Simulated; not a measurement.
**Molecular dynamics, with input and output: Tl₂S (part 3 of 3)**

Continued. System: Tl₂S (12 atoms in the cell). Method: DFT, r2SCAN, plane waves, PAW; cutoff 500 eV, 3×3×2 k-mesh, Fermi–Dirac smearing of 0.146 eV. The structure derives from an entry of the Crystallography Open Database. The run did not end well. The geometry comes from this level: r2scan-rvv10. It belongs to a series of runs on one base structure; here: npt_langevin at 1700 K.

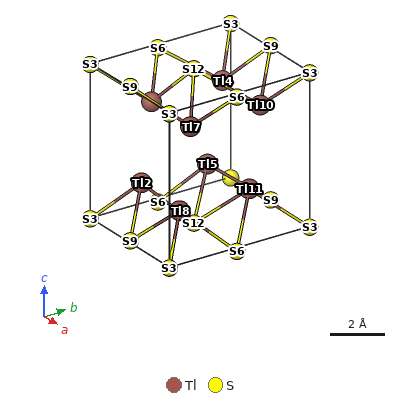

Fig. 1: The geometry at step 19 of the log (ball-and-stick view of the cell of the calculation, seen slightly off an axis; atoms are numbered from 1 in the order of the input).

Trajectory as extended XYZ, continued
```
12
Lattice="8.3658 0.0000 0.0000 -4.1829 7.2450 0.0000 0.0000 0.0000 5.9767" Properties=species:S:1:pos:R:3:forces:R:3 step=13 time_fs=13.0 energy=-95296.92451 temperature=1210.1 pressure_GPa=0.96
Tl   -0.0013    2.4485    4.3035    0.0691  -0.2286  -0.1301
Tl    2.1097    1.2397    1.7130   -0.1126  -0.1407   0.0348
S     0.0257   -0.0177   -0.0199   -0.1615  -0.1065   0.0009
Tl   -2.0706    6.0812    4.3279   -0.0464  -0.0338   0.0014
Tl   -0.0337    4.7606    1.6650    0.0211   0.0668  -0.2596
S    -2.0490    3.5398   -0.1149   -0.2048   0.2452   0.4892
Tl    4.1829    2.4278    4.2992   -0.0236  -0.1121  -0.0065
Tl    6.2646    1.2092    1.6247    0.0265  -0.0326  -0.0912
S     4.0759    0.0481    0.0226    0.3703  -0.2444  -0.0992
Tl    2.0929    6.0445    4.3253   -0.0480  -0.0124   0.2813
Tl    4.1848    4.8082    1.6619    0.0291  -0.0015  -0.2993
S     2.0734    3.4404   -0.0258    0.0809   0.6008   0.0783
12
Lattice="8.3684 0.0000 0.0000 -4.1842 7.2473 0.0000 0.0000 0.0000 5.9786" Properties=species:S:1:pos:R:3:forces:R:3 step=14 time_fs=14.0 energy=-95296.90490 temperature=1148.0 pressure_GPa=0.90
Tl   -0.0007    2.4510    4.3019    0.0799  -0.2429  -0.1428
Tl    2.1101    1.2415    1.7180   -0.1157  -0.1519   0.0396
S     0.0268   -0.0166   -0.0203   -0.1715  -0.1231  -0.0016
Tl   -2.0706    6.0869    4.3275   -0.0481  -0.0385   0.0118
Tl   -0.0345    4.7570    1.6658    0.0202   0.0706  -0.2717
S    -2.0436    3.5311   -0.1223   -0.2283   0.2714   0.5181
Tl    4.1856    2.4299    4.2976   -0.0310  -0.1195   0.0033
Tl    6.2662    1.2094    1.6232    0.0269  -0.0369  -0.0931
S     4.0699    0.0506    0.0247    0.3924  -0.2552  -0.1169
Tl    2.0926    6.0468    4.3267   -0.0482  -0.0115   0.2983
Tl    4.1878    4.8078    1.6642    0.0291   0.0008  -0.3225
S     2.0712    3.4288   -0.0245    0.0942   0.6368   0.0777
12
Lattice="8.3709 0.0000 0.0000 -4.1854 7.2494 0.0000 0.0000 0.0000 5.9803" Properties=species:S:1:pos:R:3:forces:R:3 step=15 time_fs=15.0 energy=-95296.88579 temperature=1030.3 pressure_GPa=0.82
Tl   -0.0001    2.4532    4.3004    0.0926  -0.2560  -0.1556
Tl    2.1108    1.2431    1.7226   -0.1192  -0.1625   0.0446
S     0.0269   -0.0158   -0.0208   -0.1769  -0.1385  -0.0052
Tl   -2.0707    6.0922    4.3272   -0.0485  -0.0431   0.0235
Tl   -0.0355    4.7530    1.6664    0.0201   0.0747  -0.2818
S    -2.0376    3.5215   -0.1285   -0.2540   0.2987   0.5419
Tl    4.1883    2.4318    4.2960   -0.0370  -0.1258   0.0131
Tl    6.2679    1.2089    1.6214    0.0274  -0.0409  -0.0909
S     4.0650    0.0532    0.0272    0.4104  -0.2666  -0.1363
Tl    2.0923    6.0487    4.3281   -0.0488  -0.0104   0.3123
Tl    4.1906    4.8077    1.6661    0.0290   0.0025  -0.3425
S     2.0701    3.4185   -0.0227    0.1049   0.6680   0.0771
12
Lattice="8.3737 0.0000 0.0000 -4.1868 7.2518 0.0000 0.0000 0.0000 5.9823" Properties=species:S:1:pos:R:3:forces:R:3 step=16 time_fs=16.0 energy=-95296.86746 temperature=953.9 pressure_GPa=0.76
Tl    0.0012    2.4552    4.2995    0.1044  -0.2677  -0.1664
Tl    2.1118    1.2448    1.7268   -0.1220  -0.1723   0.0476
S     0.0272   -0.0156   -0.0216   -0.1804  -0.1510  -0.0102
Tl   -2.0713    6.0973    4.3271   -0.0465  -0.0467   0.0367
Tl   -0.0367    4.7491    1.6676    0.0208   0.0788  -0.2942
S    -2.0324    3.5117   -0.1341   -0.2753   0.3272   0.5620
Tl    4.1913    2.4336    4.2947   -0.0421  -0.1321   0.0202
Tl    6.2695    1.2083    1.6192    0.0284  -0.0455  -0.0858
S     4.0616    0.0563    0.0295    0.4230  -0.2804  -0.1542
Tl    2.0924    6.0505    4.3294   -0.0498  -0.0086   0.3247
Tl    4.1937    4.8083    1.6677    0.0284   0.0031  -0.3597
S     2.0704    3.4096   -0.0214    0.1112   0.6951   0.0794
12
Lattice="8.3770 0.0000 0.0000 -4.1885 7.2547 0.0000 0.0000 0.0000 5.9847" Properties=species:S:1:pos:R:3:forces:R:3 step=17 time_fs=17.0 energy=-95296.85003 temperature=894.9 pressure_GPa=0.69
Tl    0.0032    2.4573    4.2992    0.1126  -0.2789  -0.1742
Tl    2.1132    1.2464    1.7309   -0.1229  -0.1816   0.0471
S     0.0282   -0.0165   -0.0218   -0.1849  -0.1600  -0.0163
Tl   -2.0726    6.1023    4.3273   -0.0431  -0.0492   0.0503
Tl   -0.0383    4.7455    1.6691    0.0216   0.0831  -0.3083
S    -2.0283    3.5029   -0.1396   -0.2910   0.3528   0.5789
Tl    4.1942    2.4356    4.2937   -0.0460  -0.1382   0.0264
Tl    6.2713    1.2078    1.6167    0.0297  -0.0501  -0.0811
S     4.0597    0.0593    0.0308    0.4308  -0.2946  -0.1689
Tl    2.0929    6.0526    4.3304   -0.0500  -0.0060   0.3374
Tl    4.1970    4.8091    1.6692    0.0276   0.0034  -0.3752
S     2.0712    3.4016   -0.0206    0.1156   0.7193   0.0838
12
Lattice="8.3810 0.0000 0.0000 -4.1905 7.2582 0.0000 0.0000 0.0000 5.9876" Properties=species:S:1:pos:R:3:forces:R:3 step=18 time_fs=18.0 energy=-95296.83287 temperature=937.2 pressure_GPa=0.67
Tl    0.0059    2.4594    4.2996    0.1169  -0.2896  -0.1826
Tl    2.1149    1.2479    1.7351   -0.1237  -0.1896   0.0431
S     0.0291   -0.0176   -0.0226   -0.1886  -0.1681  -0.0200
Tl   -2.0740    6.1077    4.3280   -0.0398  -0.0523   0.0638
Tl   -0.0398    4.7420    1.6708    0.0225   0.0880  -0.3219
S    -2.0241    3.4945   -0.1440   -0.3076   0.3766   0.5920
Tl    4.1973    2.4379    4.2931   -0.0484  -0.1433   0.0352
Tl    6.2736    1.2076    1.6143    0.0313  -0.0560  -0.0773
S     4.0582    0.0626    0.0314    0.4375  -0.3075  -0.1825
Tl    2.0935    6.0550    4.3314   -0.0501  -0.0025   0.3499
Tl    4.2003    4.8098    1.6705    0.0268   0.0051  -0.3906
S     2.0711    3.3947   -0.0206    0.1232   0.7393   0.0908
12
Lattice="8.3855 0.0000 0.0000 -4.1928 7.2621 0.0000 0.0000 0.0000 5.9908" Properties=species:S:1:pos:R:3:forces:R:3 step=19 time_fs=19.0 energy=-95296.81514 temperature=969.0 pressure_GPa=0.64
Tl    0.0089    2.4616    4.3002    0.1171  -0.2998  -0.1925
Tl    2.1169    1.2496    1.7394   -0.1257  -0.1953   0.0365
S     0.0299   -0.0181   -0.0246   -0.1908  -0.1780  -0.0205
Tl   -2.0751    6.1137    4.3289   -0.0368  -0.0561   0.0778
Tl   -0.0412    4.7387    1.6725    0.0232   0.0928  -0.3344
S    -2.0200    3.4860   -0.1473   -0.3250   0.4014   0.6022
Tl    4.2008    2.4405    4.2926   -0.0500  -0.1484   0.0460
Tl    6.2763    1.2076    1.6121    0.0337  -0.0635  -0.0729
S     4.0563    0.0663    0.0325    0.4433  -0.3192  -0.1976
Tl    2.0942    6.0573    4.3328   -0.0505   0.0021   0.3610
Tl    4.2035    4.8108    1.6719    0.0261   0.0081  -0.4075
S     2.0702    3.3885   -0.0219    0.1355   0.7558   0.1020
12
Lattice="8.3899 0.0000 0.0000 -4.1950 7.2659 0.0000 0.0000 0.0000 5.9939" Properties=species:S:1:pos:R:3:forces:R:3 step=20 time_fs=20.0 energy=-95296.79636 temperature=1060.0 pressure_GPa=0.64
Tl    0.0120    2.4639    4.3005    0.1125  -0.3097  -0.2009
Tl    2.1189    1.2512    1.7437   -0.1287  -0.2013   0.0309
S     0.0307   -0.0188   -0.0268   -0.1933  -0.1888  -0.0216
Tl   -2.0758    6.1196    4.3296   -0.0347  -0.0593   0.0914
Tl   -0.0425    4.7351    1.6739    0.0231   0.0969  -0.3463
S    -2.0175    3.4782   -0.1508   -0.3385   0.4236   0.6113
Tl    4.2040    2.4430    4.2920   -0.0514  -0.1544   0.0569
Tl    6.2785    1.2075    1.6094    0.0370  -0.0704  -0.0679
S     4.0542    0.0693    0.0344    0.4488  -0.3298  -0.2139
Tl    2.0946    6.0590    4.3345   -0.0505   0.0074   0.3718
Tl    4.2064    4.8118    1.6737    0.0256   0.0115  -0.4249
S     2.0684    3.3813   -0.0235    0.1500   0.7744   0.1131
12
Lattice="8.3939 0.0000 0.0000 -4.1970 7.2693 0.0000 0.0000 0.0000 5.9968" Properties=species:S:1:pos:R:3:forces:R:3 step=21 time_fs=21.0 energy=-95296.77657 temperature=1147.2 pressure_GPa=0.64
Tl    0.0155    2.4662    4.3006    0.1050  -0.3201  -0.2098
Tl    2.1209    1.2526    1.7485   -0.1311  -0.2098   0.0256
S     0.0302   -0.0193   -0.0284   -0.1934  -0.2002  -0.0239
Tl   -2.0760    6.1250    4.3301   -0.0356  -0.0624   0.1043
Tl   -0.0439    4.7310    1.6750    0.0226   0.1009  -0.3571
S    -2.0156    3.4709   -0.1546   -0.3496   0.4428   0.6201
Tl    4.2069    2.4453    4.2911   -0.0531  -0.1601   0.0676
Tl    6.2800    1.2070    1.6063    0.0399  -0.0761  -0.0620
S     4.0517    0.0714    0.0357    0.4542  -0.3383  -0.2286
Tl    2.0948    6.0603    4.3358   -0.0499   0.0126   0.3819
Tl    4.2091    4.8127    1.6756    0.0252   0.0150  -0.4416
S     2.0659    3.3728   -0.0246    0.1658   0.7957   0.1236
12
Lattice="8.3972 0.0000 0.0000 -4.1986 7.2722 0.0000 0.0000 0.0000 5.9991" Properties=species:S:1:pos:R:3:forces:R:3 step=22 time_fs=22.0 energy=-95296.75640 temperature=1233.5 pressure_GPa=0.65
Tl    0.0197    2.4682    4.3006    0.0950  -0.3305  -0.2202
Tl    2.1224    1.2539    1.7538   -0.1321  -0.2188   0.0181
S     0.0293   -0.0198   -0.0296   -0.1924  -0.2110  -0.0262
Tl   -2.0757    6.1298    4.3301   -0.0389  -0.0660   0.1153
Tl   -0.0449    4.7264    1.6756    0.0212   0.1050  -0.3662
S    -2.0139    3.4634   -0.1586   -0.3589   0.4606   0.6285
Tl    4.2094    2.4475    4.2897   -0.0552  -0.1653   0.0776
Tl    6.2809    1.2062    1.6031    0.0421  -0.0818  -0.0560
S     4.0484    0.0731    0.0358    0.4607  -0.3444  -0.2396
Tl    2.0946    6.0613    4.3366   -0.0489   0.0176   0.3908
Tl    4.2116    4.8130    1.6776    0.0250   0.0190  -0.4572
S     2.0629    3.3643   -0.0253    0.1824   0.8155   0.1351
12
Lattice="8.4002 0.0000 0.0000 -4.2001 7.2748 0.0000 0.0000 0.0000 6.0013" Properties=species:S:1:pos:R:3:forces:R:3 step=23 time_fs=23.0 energy=-95296.73519 temperature=1123.1 pressure_GPa=0.57
Tl    0.0238    2.4699    4.3010    0.0858  -0.3406  -0.2315
Tl    2.1235    1.2553    1.7592   -0.1331  -0.2274   0.0124
S     0.0296   -0.0204   -0.0307   -0.1962  -0.2214  -0.0289
Tl   -2.0753    6.1339    4.3297   -0.0417  -0.0686   0.1248
Tl   -0.0456    4.7218    1.6759    0.0190   0.1092  -0.3742
S    -2.0126    3.4558   -0.1629   -0.3671   0.4776   0.6385
Tl    4.2117    2.4502    4.2880   -0.0592  -0.1718   0.0883
Tl    6.2820    1.2056    1.5998    0.0436  -0.0882  -0.0511
S     4.0439    0.0752    0.0361    0.4710  -0.3503  -0.2509
Tl    2.0940    6.0620    4.3371   -0.0472   0.0231   0.4010
Tl    4.2141    4.8129    1.6795    0.0250   0.0237  -0.4722
S     2.0595    3.3566   -0.0254    0.2001   0.8346   0.1439
12
Lattice="8.4033 0.0000 0.0000 -4.2017 7.2775 0.0000 0.0000 0.0000 6.0035" Properties=species:S:1:pos:R:3:forces:R:3 step=24 time_fs=24.0 energy=-95296.71328 temperature=1102.5 pressure_GPa=0.53
Tl    0.0276    2.4715    4.3016    0.0782  -0.3494  -0.2426
Tl    2.1250    1.2568    1.7642   -0.1356  -0.2377   0.0109
S     0.0303   -0.0209   -0.0324   -0.2030  -0.2316  -0.0301
Tl   -2.0752    6.1377    4.3296   -0.0427  -0.0699   0.1333
Tl   -0.0467    4.7174    1.6763    0.0172   0.1138  -0.3804
S    -2.0112    3.4490   -0.1667   -0.3785   0.4909   0.6472
Tl    4.2140    2.4528    4.2859   -0.0636  -0.1772   0.1037
Tl    6.2837    1.2053    1.5968    0.0448  -0.0950  -0.0480
S     4.0390    0.0777    0.0373    0.4839  -0.3558  -0.2653
Tl    2.0931    6.0624    4.3377   -0.0455   0.0289   0.4119
Tl    4.2171    4.8134    1.6815    0.0247   0.0285  -0.4871
S     2.0555    3.3489   -0.0240    0.2201   0.8545   0.1466
12
Lattice="8.4069 0.0000 0.0000 -4.2034 7.2806 0.0000 0.0000 0.0000 6.0060" Properties=species:S:1:pos:R:3:forces:R:3 step=25 time_fs=25.0 energy=-95296.69160 temperature=1068.3 pressure_GPa=0.48
Tl    0.0311    2.4729    4.3024    0.0700  -0.3554  -0.2507
Tl    2.1264    1.2580    1.7692   -0.1376  -0.2483   0.0091
S     0.0301   -0.0206   -0.0346   -0.2086  -0.2426  -0.0311
Tl   -2.0756    6.1415    4.3297   -0.0436  -0.0707   0.1431
Tl   -0.0482    4.7131    1.6769    0.0160   0.1186  -0.3867
S    -2.0103    3.4429   -0.1696   -0.3892   0.5013   0.6523
Tl    4.2159    2.4550    4.2837   -0.0675  -0.1804   0.1216
Tl    6.2857    1.2052    1.5943    0.0449  -0.1023  -0.0463
S     4.0342    0.0807    0.0380    0.4964  -0.3608  -0.2792
Tl    2.0923    6.0629    4.3387   -0.0443   0.0345   0.4225
Tl    4.2205    4.8148    1.6836    0.0238   0.0325  -0.5019
S     2.0512    3.3414   -0.0215    0.2397   0.8737   0.1471
```

The run was set up as follows.

The input
```yaml
crystal:
  lattice:
    - [8.3398789207, 1.0e-10, 0.0]
    - [-4.1699394604, 7.2225470098, 0.0]
    - [0.0, 0.0, 5.9581804604]
  atoms:
    - { symbol: Tl, position: [0.1666666667, 0.3333333333, 0.7247195904] }
    - { symbol: Tl, position: [0.3333333333, 0.1666666667, 0.2752804096] }
    - { symbol: S, position: [0.0, 0.0, 0.0] }
    - { symbol: Tl, position: [0.1666666667, 0.8333333333, 0.7247195904] }
    - { symbol: Tl, position: [0.3333333333, 0.6666666667, 0.2752804096] }
    - { symbol: S, position: [0.0, 0.5, 0.0] }
    - { symbol: Tl, position: [0.6666666667, 0.3333333333, 0.7247195904] }
    - { symbol: Tl, position: [0.8333333333, 0.1666666667, 0.2752804096] }
    - { symbol: S, position: [0.5, 0.0, 0.0] }
    - { symbol: Tl, position: [0.6666666667, 0.8333333333, 0.7247195904] }
    - { symbol: Tl, position: [0.8333333333, 0.6666666667, 0.2752804096] }
    - { symbol: S, position: [0.5, 0.5, 0.0] }
kpoints:
  mp_grid: { grid: [3, 3, 2] }
hamiltonian:
  xc: r2scan
scf:
  occupations: { method: fermi_dirac, width: 0.146 }
md:
  ensemble: npt_langevin
  temperature: 1700
  timestep: 1.0
  n_steps: 30
  initial_velocities: maxwell_boltzmann
  seed: 8981
```

Run as:
```bash
dft run input.yaml --threads 4 --pin off --max-ram 3686MiB --backend cpu --events-out ev --progress --plain --runs-dir out
```

Outcome

- outcome: stopped at the time limit
- mean temperature over the second half: 1068 K
- trajectory: 25 steps, 25 fs
- ensemble: npt_langevin
- temperature in the input: 1700 K
- time step: 1.0 fs
- space group of the start (tolerance 0.01 Å): P-3m1 (164)
- hardware: 4 threads of Arm Neoverse V1, 112 GiB of memory available, shared host
- wall time: 7.6 min (CPU time 30 min)
- peak memory: 1.8 GiB

Diagnosis

The run was cut off by its time limit, so the output is incomplete.
